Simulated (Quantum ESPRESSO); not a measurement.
System: BaTiO3, space group R3m, 5 atoms in the primitive cell. The cell is scaled at fixed shape and fractional positions. At 12.84 Å³/atom, a = 5.655 Å, c = 6.955 Å (hexagonal axes). Level of theory: LDA, GBRV 1.5 LDA, no spin polarisation, no spin-orbit coupling, 7×7×7 k mesh, 612 eV cutoff; code Quantum ESPRESSO 7.5.

At 12.84 Å³/atom the direct gap is 2.71 eV (Γ).

> How does this gap move from 12.07 Å³/atom to 13.61 Å³/atom?

Γ falls by 0.20 eV. A straight line against ln V has a slope of −1.7 eV at Γ.

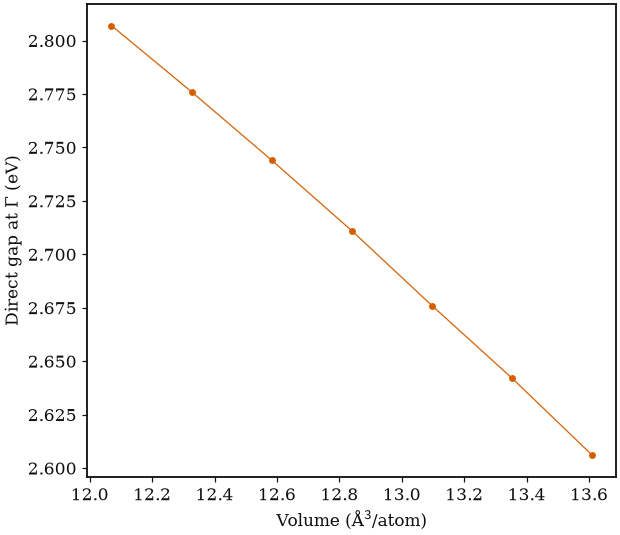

Direct gap at Γ.

| volume | Γ (eV) | pressure (GPa) |
| --- | --- | --- |
| 12.07 Å³/atom | 2.81 | 7.2 |
| 12.33 Å³/atom | 2.78 | 2.7 |
| 12.58 Å³/atom | 2.74 | −1.2 |
| 12.84 Å³/atom | 2.71 | −4.8 |
| 13.10 Å³/atom | 2.68 | −7.9 |
| 13.35 Å³/atom | 2.64 | −10.7 |
| 13.61 Å³/atom | 2.61 | −13.3 |

The smallest gap on the k mesh is 2.56, 2.51, 2.45, 2.40, 2.35, 2.30 and 2.25 eV in turn; it lies up to 0.36 eV under the lowest value plotted. LDA, GGA and most meta-GGA functionals understate gaps.

Wall-clock times with 5 atoms in the input: LDA single point (6 runs), 21 to 29 s each on 2 MPI ranks of Arm Neoverse V2; LDA band structure, 69 s on 2 MPI ranks of Arm Neoverse V1. Each time covers all that its run computed. The hosts were shared, so the times are rough.
